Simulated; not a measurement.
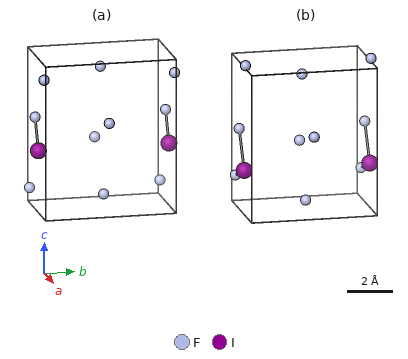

The structure of a crystal of IF$_{7}$ (set up in Pm) before (left) and after (right) a relaxation, at one scale.

The picture is a ball-and-stick view of the cell of the calculation, seen slightly off an axis.

Case: 7 of 8 I sites taken by F, cell and atoms relaxed.

Level of theory: DFT PBEsol, scalar-relativistic, plane waves, PAW.

Input
```yaml
crystal:
  lattice:
    - [0.0, 3.648124832, 0.0]
    - [-6.0307567277, 0.0, 0.0]
    - [0.0, 0.0, 7.1735475737]
  atoms:
    - { symbol: F, position: [0.0930555314, 0.0, 0.0972487157] }
    - { symbol: F, position: [0.5930555314, 0.5, 0.0972487157] }
    - { symbol: F, position: [0.4069444686, 0.0, 0.5972487157] }
    - { symbol: F, position: [0.9069444686, 0.5, 0.5972487157] }
    - { symbol: F, position: [0.9069444686, 0.0, 0.9027512843] }
    - { symbol: F, position: [0.4069444686, 0.5, 0.9027512843] }
    - { symbol: I, position: [0.5930555314, 0.0, 0.4027512843] }
    - { symbol: F, position: [0.0930555314, 0.5, 0.4027512843] }
basis:
  ecutwfc: 420
kpoints:
  mp_grid: { grid: [8, 4, 4] }
hamiltonian:
  xc: pbesol
scf:
  occupations: { method: gaussian, width: 0.02 }
output:
  forces: true
  stress: true
  eigenvalues: true
relax:
  adjacent_minimum: "off"
  f_tol: 0.015
  max_steps: 60
  cell: { stress_tol: 0.15 }
```

Run as
```bash
dft run input.yaml --threads 1 --pin off --max-ram 2560MiB --backend cpu --events-out ev --progress --plain --runs-dir out
```

> Summarise the run.

The run was cut off at its time limit before the relaxation converged, so the last structure is only a point on the way. The energy falls by 835 meV per atom in 14 accepted moves (15 points after the start). Largest force component: 20 eV/Å at the start, 0.2 eV/Å at the end. Pressure: 8.19 GPa at the start and 0.19 GPa at the end. The line search rejected the trial step at point 11 of the run, counted from 0. F5 moves most relative to the cell: 1.22 Å along [−2 0 1]. Largest moves by element: F 1.22 Å, I 0.72 Å. The drawn cell changes as follows: a 3.648 → 4.065 Å (+11.4 %), b 6.031 → 5.802 Å (−3.8 %), c 7.174 → 6.876 Å (−4.2 %), β 90.0° → 89.7°; the volume changes by +2.8 %. Near-neighbour distances that change, for instance: F5–I7 3.765 → 1.938 Å, F1–I7 2.851 → 1.920 Å, F1–F5 1.552 → 2.379 Å, F1–I7 (another image) 2.851 → 2.367 Å. New near contacts form: F1–I7 (2.85 → 1.92 Å), F5–I7 (3.77 → 1.94 Å). The space group stays Pm (No. 6).

Time and hardware: the PBEsol cell relaxation behind this (8 atoms in its input) was stopped at its time limit after 5.3 min of wall time on one thread of Intel Xeon 6975P-C (Granite Rapids), with a peak memory of 0.55 GiB. The host was shared, so the time is rough. The program was a development build.
